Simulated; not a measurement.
# Geometry relaxation, with input and output: BN

- system: BN (slab, 6 atoms in the cell)
- method: DFT PBE+D3(BJ), scalar-relativistic, plane waves, PAW, no spin polarisation

The structure derives from an entry of the Crystallography Open Database. The input holds or restrains some coordinates. It belongs to a series of runs on one base structure; here: clean slab, lower half held. Figures and captions count atoms from 1; the log counts them from 0 in places.

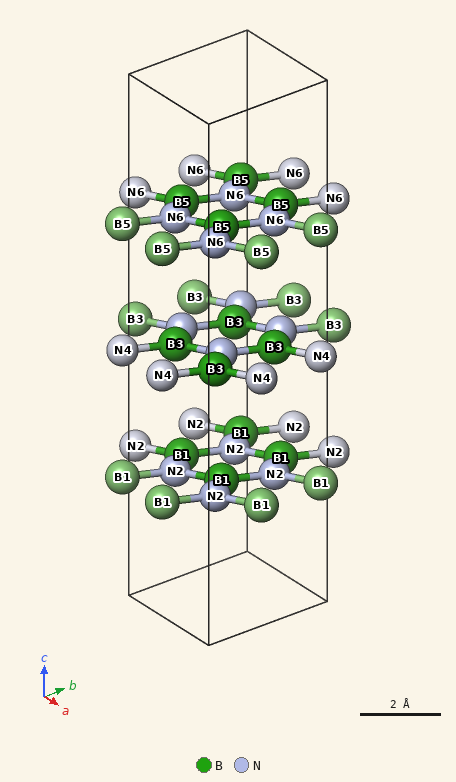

Figure 1. The structure as given in the input (ball-and-stick view of the 2 × 2 repeat of the cell, with the vacuum cut short, seen slightly off an axis; neighbours outside the cell are drawn fainter; atoms are numbered from 1 in the order of the input). Near neighbours in the crystal (not all of them lie inside the picture): B has 3 N at 1.45 Å; N has 3 B at 1.45 Å.

Key numbers:

```tsv
quantity	value
outcome	converged under the restraints of the input
electrons treated	24
free energy	−1627.9400 eV
vacuum level above the Fermi level, top face	3.66 eV
vacuum level above the Fermi level, bottom face	3.66 eV
Fermi energy	0.803 eV
gap on the k-point mesh	4.36 eV
final volume	128.49 Å³
vacuum level above the Fermi level (upper face)	3.66 eV
largest force (length of the vector) at the end, held atoms and coordinates included	0.029 eV/Å
hardware	1 thread of AMD EPYC (Zen 5), 176 GiB of memory available, shared host
wall time	3.5 s
peak memory	0.36 GiB
```

Remarks:

Notes on the run: the exchange-correlation potential is rough where the density is thin.

The input:
```yaml
crystal:
  lattice:
    - [2.506438148, 0.0, 0.0]
    - [-1.253219074, 2.1706391092, 0.0]
    - [0.0, 0.0, 23.616846055]
  atoms:
    - { symbol: B, position: [0.3333333333, 0.6666666667, 0.3599125802] }
    - { symbol: "N", position: [0.6666666667, 0.3333333333, 0.3599125802] }
    - { symbol: B, position: [0.6666666667, 0.3333333333, 0.5] }
    - { symbol: "N", position: [0.3333333333, 0.6666666667, 0.5] }
    - { symbol: B, position: [0.3333333333, 0.6666666667, 0.6400874198] }
    - { symbol: "N", position: [0.6666666667, 0.3333333333, 0.6400874198] }
basis:
  ecutwfc: 420
kpoints:
  mp_grid: { grid: [12, 12, 1] }
hamiltonian:
  xc: pbe
  dispersion: d3bj
scf:
  occupations: { method: gaussian, width: 0.05 }
output:
  forces: true
  eigenvalues: true
  write_density: true
  write_potential: true
  elf: true
  volumetric_format: npy
relax:
  adjacent_minimum: "off"
  f_tol: 0.03
  max_steps: 70
  constraints: [{ sites: [0, 1] }]
efield:
  axis: 3
  dipole_correction: true
  ramp_width: 0.04
```

Launched with:
```bash
dft run input.yaml --threads 1 --pin off --max-ram 2560MiB --backend cpu --events-out ev --progress --plain --runs-dir out
```

What the program printed:
```
Engine: dft, x86_64-unknown-linux-gnu
Pseudopotentials: kind: paw
Pseudopotential: B, paw, valence charge 3, recommended cutoff 420 eV (normal), B.paw
Pseudopotential: N, paw, valence charge 5, recommended cutoff 420 eV (normal), N.paw
Functional definition: PBE
  parameter kappa = 0.804
  parameter beta = 0.06672455060314922
  exchange = pbe_x(kappa = kappa, mu = beta*pi^2/3)
  correlation = pbe_c(beta = beta)
Crystal: 6 atoms, lattice volume = 128.489 Å³
Basis set: ecut = 420 eV, 2485 PW (Γ), exchange–correlation on 36×36×320 points (8 copies of the dense FFT grid, shifted against one another)
Bands: 18, of which v1, the nominal top of the filled ones, is band 12 counted from 1 (11 counted from 0)
Symmetry: 6 space group operations
k-points: 19 of 144 (time reversal used)
Non-local potential: B, projectors of the file, l = 0: 2, l = 1: 2, l = 2: 1
Non-local potential: N, projectors of the file, l = 0: 2, l = 1: 2, l = 2: 1
PAW form: soft (Blöchl's): semilocal exchange-correlation on the pseudo side does not see the compensation charge
PAW one-centre angular grid: B, 110 points (default); XC on 64 Gauss nodes
PAW one-centre angular grid: N, 110 points (default); XC on 64 Gauss nodes
Initial density: superposition of atomic densities (neutral atoms: chi_scale 0, normalization atom), corrected by the library's trained network
Initial wavefunctions: pseudopotential atomic-orbital guess
Functional: x = pbe(κ = 0.804, μ = 0.2195149727645171), c = pbe(β = 0.06672455060314922)
SCF iter   1: F=—  HF=-1627.937310 eV  |F-HF|=—  |Δ(HF+E_count)|=         —  Δρ=1.61e-3  dr2=3.73e-3  ethr=1.77e-3  p=0.000 e·Å  D=8.71e-14 V/Å  ΔV_dip=-0.00 eV  dr2_dipole=3.00e-8  V_vac-E_F(+/−)=3.37/3.37 eV  ⟨swp⟩=6.9  Hψ=2099  notcnv=0
efield: sawtooth ramp at fractional position 0.9800 (placed from the atoms, in the widest stretch of the axis that holds none; the zero of the levels goes with the place), width 0.0400; the density the first Hamiltonian is built on has a dipole p = 0.000 e·Å; the dipole correction subtracts the counter field D = 8.71e-14 V/Å, which shifts the + side's vacuum level by -0.00 eV against the − side's; the planar-averaged density in the ramp window peaks in size at 4.0e-5 e/Å³
preconditioner: auto → none  [insulator: Δε(μ)=4.374 eV  Ē_g=14.920 eV  σ=0.050 eV  W_gap=1.00  n_scr=14 (ndim 8)  ℏωp=16.0 eV  f_vac=0.570  D(μ)=0.00/eV (n_scr^D=0)  ε∞_Penn≈2.2]
SCF iter   2: F=—  HF=-1627.939697 eV  |F-HF|=—  |Δ(HF+E_count)|=   2.39e-3  Δρ=8.54e-4  dr2=1.17e-3  ethr=1.56e-5  p=-0.000 e·Å  D=-1.45e-4 V/Å  ΔV_dip=0.00 eV  dr2_dipole=6.54e-8  V_vac-E_F(+/−)=3.64/3.63 eV  ⟨swp⟩=2.1  Hψ=777  notcnv=0  defer=21
SCF iter   3: F=—  HF=-1627.939722 eV  |F-HF|=—  |Δ(HF+E_count)|=   2.53e-5  Δρ=5.38e-4  dr2=1.23e-4  ethr=4.88e-6  p=-0.000 e·Å  D=-2.00e-6 V/Å  ΔV_dip=0.00 eV  dr2_dipole=1.30e-10  V_vac-E_F(+/−)=3.60/3.60 eV  ⟨swp⟩=2.1  Hψ=451  notcnv=0  defer=21
SCF iter   4: F=—  HF=-1627.940019 eV  |F-HF|=—  |Δ(HF+E_count)|=   2.97e-4  Δρ=1.07e-4  dr2=9.11e-6  ethr=5.11e-7  p=-0.000 e·Å  D=-1.86e-5 V/Å  ΔV_dip=0.00 eV  dr2_dipole=2.05e-9  V_vac-E_F(+/−)=3.65/3.65 eV  ⟨swp⟩=2.2  Hψ=550  notcnv=0  defer=25
iter 5 did not close the SCF: its close was put off for the readings that it lacked (scf_convergence_deferred on its scf_iter line)
SCF iter   5: F=-1627.940028 eV  HF=-1627.940027 eV  |F-HF|=5.84e-7  |Δ(HF+E_count)|=   8.34e-6  Δρ=2.96e-5  dr2=8.05e-7  ethr=3.79e-8  p=0.000 e·Å  D=1.53e-5 V/Å  ΔV_dip=-0.00 eV  dr2_dipole=6.18e-10  V_vac-E_F(+/−)=3.66/3.66 eV  ⟨swp⟩=2.0  Hψ=546  notcnv=0  defer=25
SCF iter   6: F=-1627.940028 eV  HF=-1627.940028 eV  |F-HF|=4.42e-7  |Δ(HF+E_count)|=   3.17e-7  Δρ=1.11e-5  dr2=8.65e-8  ethr=3.35e-9  p=-0.000 e·Å  D=-7.57e-6 V/Å  ΔV_dip=0.00 eV  dr2_dipole=2.59e-10  V_vac-E_F(+/−)=3.66/3.66 eV  ⟨swp⟩=14.8  Hψ=2910  notcnv=0
SCF 1 converged in 6 iterations: F = -1627.940028 eV  dr2 = 8.65e-8
  greatest PAW one-centre occupation: 0.797 electrons in one spin orbital (limit 2), on the N atom at site 3 (counted from 0), in its partial waves of l = 0
relax step   1: F+E_penalty+E_count = -1627.94002821 eV  Δ(F+E_penalty+E_count) = +0.000e0 eV  max|allowed force component| = 2.885e-2 eV/Å  Δτ_max = 0.0000 Å  (6 SCF iters, dr2 threshold 2.25e-5 eV, accepted)
Initial density: handed on by an earlier stage of this run
Initial wavefunctions: those handed on with the density
iter 1 solved again at ethr=3.68e-10 eV; its pass at ethr=3.10e-3 eV (dr2=8.82e-8 eV) is discarded
SCF iter   1: F=—  HF=-1627.940029 eV  |F-HF|=—  |Δ(HF+E_count)|=         —  Δρ=1.13e-5  dr2=8.88e-8  ethr=3.68e-10  p=-0.000 e·Å  D=-7.57e-6 V/Å  ΔV_dip=0.00 eV  dr2_dipole=2.58e-10  V_vac-E_F(+/−)=3.66/3.66 eV  ⟨swp⟩=1.0  Hψ=1140  notcnv=0
efield: sawtooth ramp at fractional position 0.9800 (handed on by an earlier solve), width 0.0400; the density the first Hamiltonian is built on has a dipole p = -0.000 e·Å; the dipole correction subtracts the counter field D = -7.57e-6 V/Å, which shifts the + side's vacuum level by +0.00 eV against the − side's; the planar-averaged density in the ramp window peaks in size at 1.2e-6 e/Å³
preconditioner: auto → none  [insulator: Δε(μ)=4.361 eV  Ē_g=15.002 eV  σ=0.050 eV  W_gap=1.00  n_scr=14 (ndim 8)  ℏωp=16.0 eV  f_vac=0.569  D(μ)=0.00/eV (n_scr^D=0)  ε∞_Penn≈2.1]
SCF iter   2: F=-1627.940028 eV  HF=-1627.940028 eV  |F-HF|=2.63e-7  |Δ(HF+E_count)|=   8.96e-7  Δρ=5.17e-6  dr2=1.53e-8  ethr=3.68e-10  p=0.000 e·Å  D=5.90e-6 V/Å  ΔV_dip=-0.00 eV  dr2_dipole=1.24e-10  V_vac-E_F(+/−)=3.66/3.66 eV  ⟨swp⟩=12.6  Hψ=2660  notcnv=0
SCF 2 converged in 2 iterations: F = -1627.940028 eV  dr2 = 1.53e-8
relax step   2: F+E_penalty+E_count = -1627.94002824 eV  Δ(F+E_penalty+E_count) = -2.605e-8 eV  max|allowed force component| = 2.888e-2 eV/Å  Δτ_max = 0.0000 Å  (2 SCF iters, accepted)
```

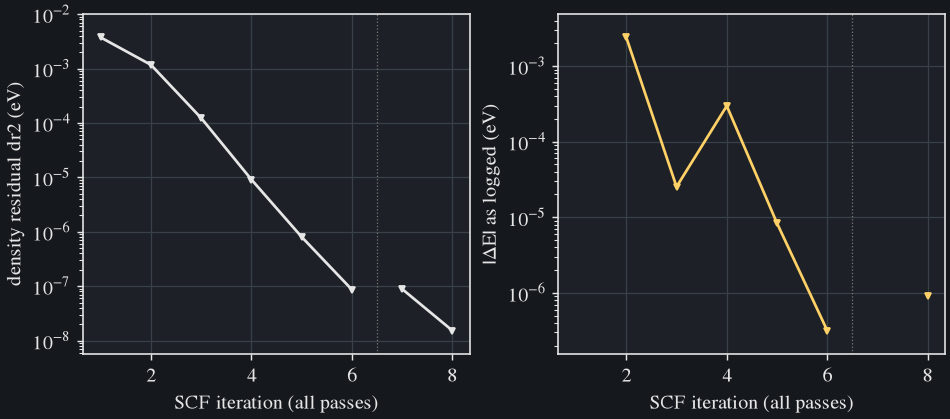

Figure 2. Convergence of the self-consistent field: density residual dr2 and size of the energy change against the SCF iteration. The dotted lines part the SCF passes of the relaxation: geometry steps, rejected trials and re-solves on a re-selected basis. The passes take 6 and 2 iterations.

```
WARN: The output density's exchange-correlation potential varies sharply where the density is thin. Do not read a vacuum level from v_tot or v_xc, or from such a field of the output density. On a cell that repeats whose density bears no net charge and no dipole along the vacuum's axis use v_es (v_loc + v_h of the components); under efield.dipole_correction with no amplitude use v_es + v_field, which holds any external_charges[].barrier, or the levels of the report's work_function block, which leave it out; under a non-zero efield.amplitude the vacuum is tilted and has no level; on a cell that repeats and bears such a dipole with no correction it is tilted too, and efield.dipole_correction with no amplitude gives each side of its ramp a level where efield: is served; in a cell that repeats whose density bears a net charge (total_charge, or a fill off its count) it is curved and has none; of a slab under crystal.periodic whose density bears no net charge use v_es, which has a level on each side, short of where the two are joined; of another it falls or rises all the way out and has none; of a slab beside external_charges read slab_vacuum_level instead, which it has where they leave it neutral. The grid or the basis barely resolves most such structure, and the values can differ between equally converged runs; as a rule a tighter scf.convergence.dr2_threshold does not remove it. Where the density itself ripples (under the LDA too) a higher basis.ecutwfc lessens it. The files hold the spikes' plane waves up to the density's cutoff. Files: v_tot_of_output_density and the like, and their columns of v_z.tsv (output.write_potential); v_xc_of_output_density and the like, and their columns of v_comp_z.tsv (output.write_potential_components). Measured: with its Gaussian average of σ = 0.25 Å subtracted twice, the exchange-correlation potential is over 0.1 eV at 1 of the grid points where the equally averaged density (valence and model cores) is under 1e-3 e/Å³, and 0.104 eV at the most among them, at an averaged density of 4.3e-8 e/Å³. The input density's (outcome.potential() and, of a run that writes arrays, v_tot and v_xc) is over 0.1 eV, so measured, at 8 points of its own thin density, 0.123 eV at the most. See output.write_potential in the manual, Limitations
SCF converged after 2 iterations
Free energy (F): -1627.940028 eV
Harris-Foulkes:  -1627.940028 eV  (|F-HF|=2.63e-7)
Internal energy: -1627.940028 eV  (E = F + TS)
E sigma→0 (E₀):  -1627.940028 eV
Fermi energy:    0.803072 eV
Dipole field:    D = -0.000013 V/Å  (p = -0.000009 e·Å, saw-weighted, corrected)
Work function:   Φ+ = 3.6626 eV   Φ− = 3.6623 eV
Levels:          The Fermi level and band energies are counted from a zero that moves with the ramp; work functions are not
--- Per-component energies (eV) ---
  E_band       = -204.063321
  E_kinetic    = 549.745005
  E_local      = -14578.102451  (includes V_loc(G=0)·N_el)
  E_nonlocal   = 173.381552
  E_hartree    = 7031.185701
  E_xc         = -276.470988
  E_vxc        = -342.981001  (∫ρ·V_xc dr)
  E_paw        = -620.410534  (= ΣΔE_a)
  E_vpaw       = -68.479423  (= ΣTr[D̂ρ^β])
  E_aug_tail   = 0.000304  (compensation charges beyond the density's cutoff)
  E_efield     = 0.000000  (sawtooth field / dipole correction)
  E_vefield    = 0.000000  (∫n·V_field dr)
  E_ewald      = 6093.438195
  E_disp       = -0.706812  (pairwise vdW)
  E_smearing   = -0.000000  (= −TS)
  E_closure    = -0.000000  (closes the sum)
  Σ components = -1627.940028   (vs F -1627.940028, Δ=0.00e0)
--- Forces (eV/Å), atoms counted from 1 ---
  atom   1  B      0.00000000     0.00000000     0.02060471
  atom   2  N      0.00000000     0.00000000    -0.02883866
  atom   3  B     -0.00000000     0.00000000    -0.00000842
  atom   4  N      0.00000000     0.00000000     0.00003209
  atom   5  B      0.00000000     0.00000000    -0.02061451
  atom   6  N     -0.00000000    -0.00000000     0.02887508
  max |Σ_I F_I| component: 5.03e-5 eV/Å
--- Band table (eV; the first three rows and the last of 19) ---
  k-point 0: bands = ["-19.1358", "-19.0208", "-18.9206", "-7.3384", "-6.6231", "-5.8243", "-2.7267", "-2.7267", "-2.7054", "-2.7054", "-2.6975", "-2.6975", "3.4990", "3.7767", "4.6546", "5.4053", "5.6303", "7.1960"]
  k-point 1: bands = ["-19.0008", "-18.8875", "-18.7889", "-7.1542", "-6.4450", "-5.6537", "-3.2839", "-3.2629", "-3.2574", "-2.9861", "-2.9635", "-2.9535", "3.7316", "3.9963", "4.8795", "5.6145", "5.8508", "7.3867"]
  k-point 2: bands = ["-18.6032", "-18.4948", "-18.4014", "-6.6095", "-5.9223", "-5.1598", "-4.6921", "-4.6620", "-4.6588", "-3.6175", "-3.5917", "-3.5790", "4.3893", "4.6311", "5.5307", "6.1737", "6.4826", "7.7702"]
  k-point 18: bands = ["-15.3793", "-15.3638", "-15.3636", "-9.3307", "-9.2635", "-9.2117", "-8.5472", "-8.5315", "-8.5277", "-1.4473", "-1.4204", "-1.3775", "3.2825", "3.3446", "3.3946", "9.7457", "10.7906", "11.8970"]
--- Relaxed structure (2 steps of the walk, 2 accepted, 0 SCFs on fresh bases) ---
  F+E_penalty+E_count = -1627.94002824 eV   max|allowed force component| = 2.888e-2 eV/Å
  atoms:
    - { symbol: B, position: [0.3333333333333332, 0.6666666666666665, 0.35991258019999994] }
    - { symbol: N, position: [0.6666666666666666, 0.33333333333333326, 0.35991258019999994] }
    - { symbol: B, position: [0.6666666666666666, 0.33333333333333326, 0.4999999999999999] }
    - { symbol: N, position: [0.3333333333333332, 0.6666666666666665, 0.4999999999999999] }
    - { symbol: B, position: [0.3333333333333332, 0.6666666666666665, 0.6400874197999998] }
    - { symbol: N, position: [0.6666666666666666, 0.33333333333333326, 0.6400874197999998] }
```

Trajectory as extended XYZ (Å, eV, eV/Å), 2 frames, from step=1 to step=2:
```
6
Lattice="2.5064 0.0000 0.0000 -1.2532 2.1706 0.0000 0.0000 0.0000 23.6168" Properties=species:S:1:pos:R:3:forces:R:3 step=1 energy=-1627.94003
B     0.0000    1.4471    8.5000    0.0000   0.0000   0.0206
N     1.2532    0.7235    8.5000    0.0000   0.0000  -0.0289
B     1.2532    0.7235   11.8084    0.0000   0.0000   0.0000
N     0.0000    1.4471   11.8084    0.0000   0.0000  -0.0001
B     0.0000    1.4471   15.1168    0.0000   0.0000  -0.0206
N     1.2532    0.7235   15.1168    0.0000   0.0000   0.0289
6
Lattice="2.5064 0.0000 0.0000 -1.2532 2.1706 0.0000 0.0000 0.0000 23.6168" Properties=species:S:1:pos:R:3:forces:R:3 step=2 energy=-1627.94003
B     0.0000    1.4471    8.5000    0.0000   0.0000   0.0206
N     1.2532    0.7235    8.5000    0.0000   0.0000  -0.0288
B     1.2532    0.7235   11.8084    0.0000   0.0000   0.0000
N     0.0000    1.4471   11.8084    0.0000   0.0000   0.0000
B     0.0000    1.4471   15.1168    0.0000   0.0000  -0.0206
N     1.2532    0.7235   15.1168    0.0000   0.0000   0.0289
```

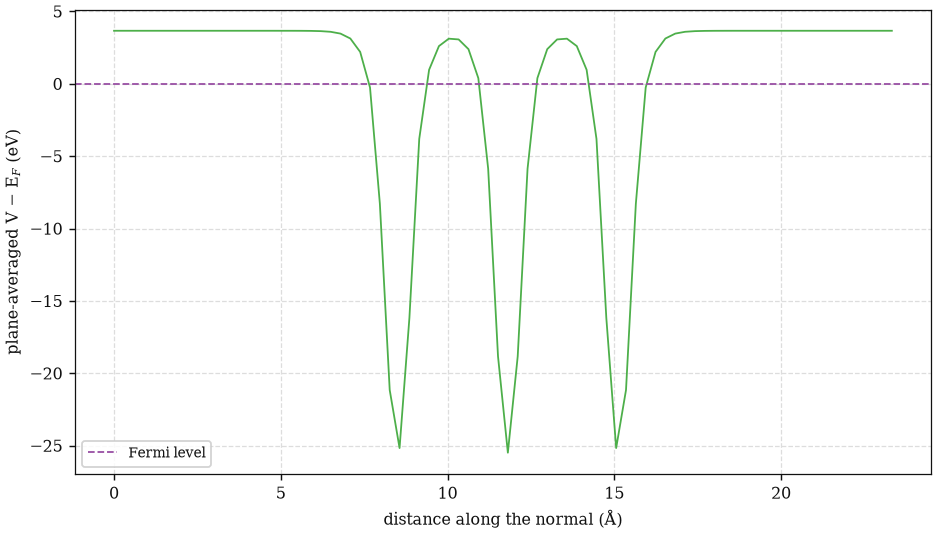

Figure 3. Plane average of the electrostatic potential energy of an electron across the cell, from the Fermi level. The vacuum level lies 3.66 eV above the Fermi level.

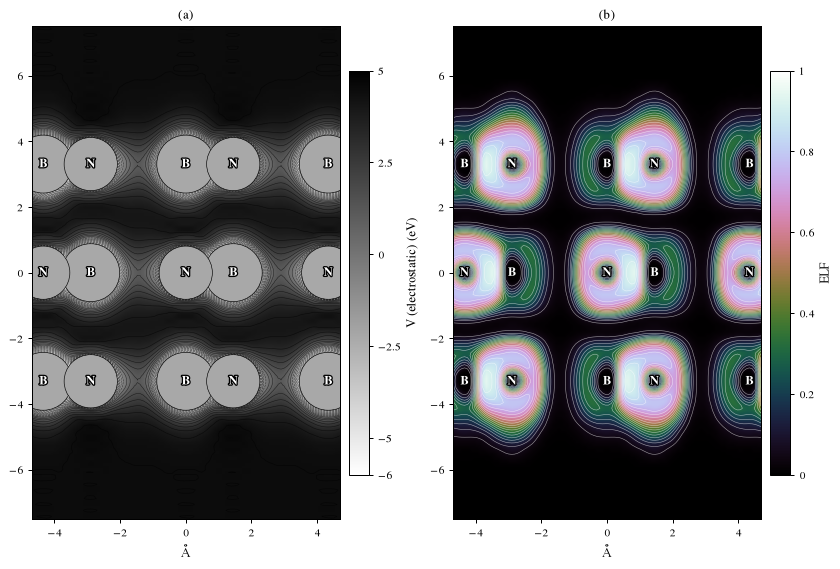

Figure 4. (a) electrostatic potential energy of an electron; (b) ELF on the (110) plane of the calculation cell, a cut from vacuum to vacuum. Grey discs, where drawn, cover atomic cores. The section cuts through B and N sites. B–N (1.45 Å): the ELF peaks at about 0.95 between the atoms (a shared but strongly polarised pair). The fields are those of the smooth PAW valence density.

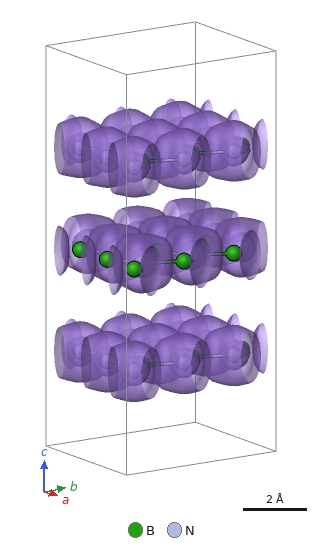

Figure 5. Isosurface of the electron localisation function at 0.7 (purple), seen slightly off an axis. Core shells and regions of very low density are left out. Sticks mark near contacts. Counts are for one cell; the picture repeats the cell along the surface.  Values along some short contacts: B–N (1.45 Å): the ELF peaks at about 0.95 between the atoms, which marks a polar covalent bond.
